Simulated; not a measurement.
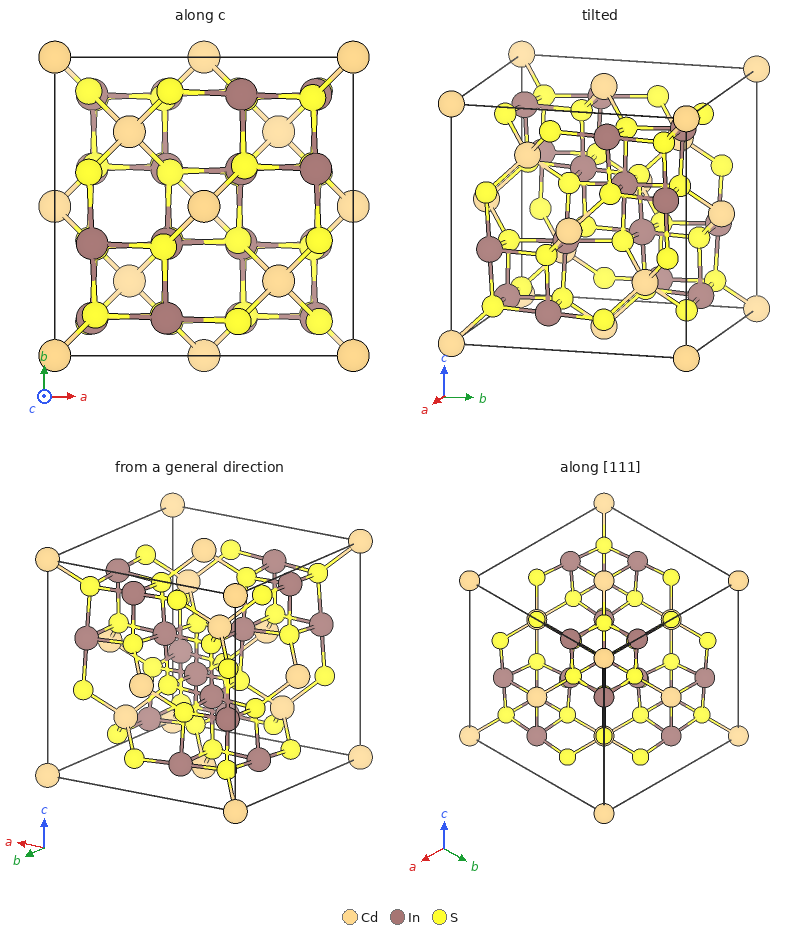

Structure drawing (ball-and-stick), viewed along the c axis, slightly off an axis, from a general direction and along [111]. The wireframe shows the conventional unit cell.

Unit-cell dimensions: a = 10.789 Å, b = 10.789 Å, c = 10.789 Å, α = 90.00°, β = 90.00°, γ = 90.00°.

Counted as bonded: Cd–S up to 3.20 Å, In–S up to 3.21 Å (cut-off distances).

The composition is CdIn2S4.

Q: Give the crystal system and centring.

A: Face-centred cubic.

Q: What does the coordination shell of S look like?

A: Three In and one Cd (about 2.6 Å to In, 2.5 Å to Cd).

Q: What is the coordination of In?

A: Six S in a distorted octahedral arrangement at about 2.6 Å.

Q: Is the bonded network molecular, chain-like, layered or three-dimensional?

A: The bonds build a three-dimensional framework.

Where the cell comes from: a structure as deposited in the Crystallography Open Database, scaled to 99.8 % of the listed volume. No relaxation was applied. A calculation with the program used it as input.

At this level of theory the cell isn't at rest (compressed, at 5 GPa), so its distances can differ from those at equilibrium, the more so the softer the solid.

The run behind this (14 atoms in its input) took 3.7 min (wall time) on one thread (processor not recorded). The program was a development build.
